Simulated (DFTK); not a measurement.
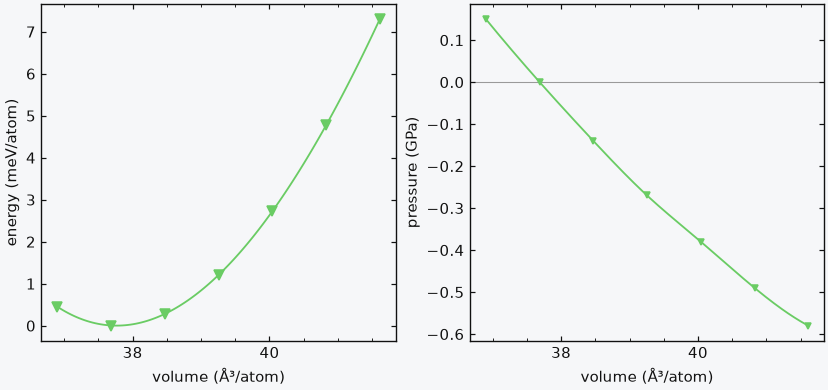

The figure shows the energy and pressure against volume for Na, space group Im-3m (No. 229).

Cell as given: a = 3.708 Å, b = 3.708 Å, c = 3.708 Å, α = 109.47°, β = 109.47°, γ = 109.47°; 1 atom.

How it was computed, with DFTK 0.8.2: plane-wave DFT, no spin polarisation; energies at scaled volumes of the given cell, shape and fractions fixed, counted from the fit's minimum, third-order Birch-Murnaghan fit. Level: BLYP.

| setting | value |
| --- | --- |
| k mesh | 6×6×6 |
| occupations | Fermi–Dirac |
| smearing width | 0.05 eV |
| potentials | dojo.nc.sr.pbe.v0_4_1.standard |
| wave cutoff | 1197 eV |

### How stiff is the solid, and where is its volume at rest?

A third-order Birch–Murnaghan fit gives V0 = 37.77 Å³/atom, B0 = 7 GPa and B′ = 3.9.

### What does the pressure do across the range?

It falls from 0.15 GPa at volume 36.90 Å³/atom to −0.58 GPa at 41.61 Å³/atom, and changes sign near 37.69 Å³/atom.

Note: coarse k mesh.

Run time: the BLYP equation of state behind this took 3.5 min of wall time on one thread of Intel Xeon 6975P-C (Granite Rapids). The command was `julia --threads=1 run.jl`. The host was shared with other jobs.
